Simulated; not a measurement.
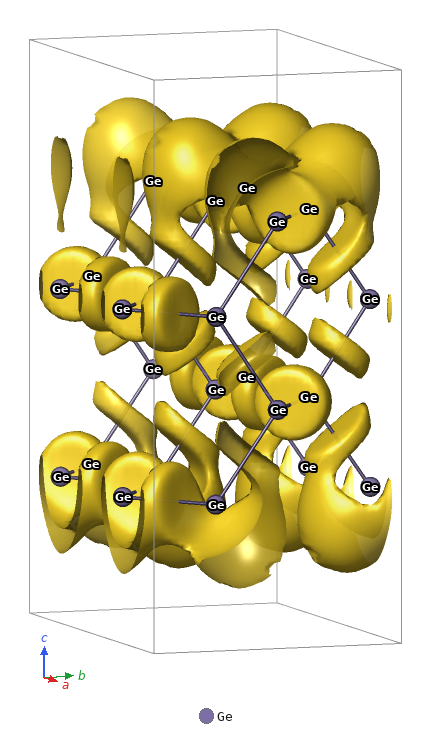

Figure. Ge (slab). Isosurface of the electron localisation function at 0.55 (yellow), seen slightly off an axis. Only the valence region is drawn (cores and ρ < 0.01 e/Å³ removed). Sticks mark near contacts.

Level of theory: DFT PBE+D3(BJ), scalar-relativistic, plane waves, PAW.

In a PAW calculation such maps are meaningful between the atoms, not at the nuclei.

```
CELL_PARAMETERS angstrom
8.06015 0.00000 0.00000
0.00000 5.69938 0.00000
0.00000 0.00000 22.04511
ATOMIC_POSITIONS crystal
Ge 0.25000 0.00000 0.36289
Ge 0.75000 0.00000 0.36289
Ge 0.50000 0.25000 0.36289
Ge 0.00000 0.25000 0.36289
Ge 0.50000 0.50000 0.45430
Ge 0.00000 0.50000 0.45430
Ge 0.75000 0.75000 0.45430
Ge 0.25000 0.75000 0.45430
Ge 0.75000 0.99788 0.54890
Ge 0.25000 0.99788 0.54890
Ge 0.00000 0.25212 0.54890
Ge 0.50000 0.25212 0.54890
Ge 0.00000 0.49853 0.64094
Ge 0.50000 0.49853 0.64094
Ge 0.25000 0.75147 0.64094
Ge 0.75000 0.75147 0.64094
```

Question: What do the ELF domains correspond to?

Answer: At this value the surface marks out twelve regions between bonded Ge–Ge atoms and channels that run through the cell in one direction, counted in one cell of 16 atoms. Counts are for one cell; the picture repeats the cell along the surface.

Values along some short contacts:
Ge–Ge (2.47 Å): the ELF peaks at about 0.70 between the atoms. Ge–Ge (2.52 Å): the ELF peaks at about 0.70 between the atoms.

Question: Does the calculation give a band gap?

Answer: It is gapless in this calculation (a metal or semimetal).

Timing: a run of the PBE+D3(BJ) relaxation behind this (16 atoms in its input) needed 69 s (wall time) on 4 threads of Arm Neoverse V1, with a peak memory of 2.7 GiB. Command: `dft run input.yaml --threads 4 --pin off --max-ram 12288MiB --backend cpu --events-out ev --progress --plain --runs-dir out`. The host was shared, and the program was a development build.
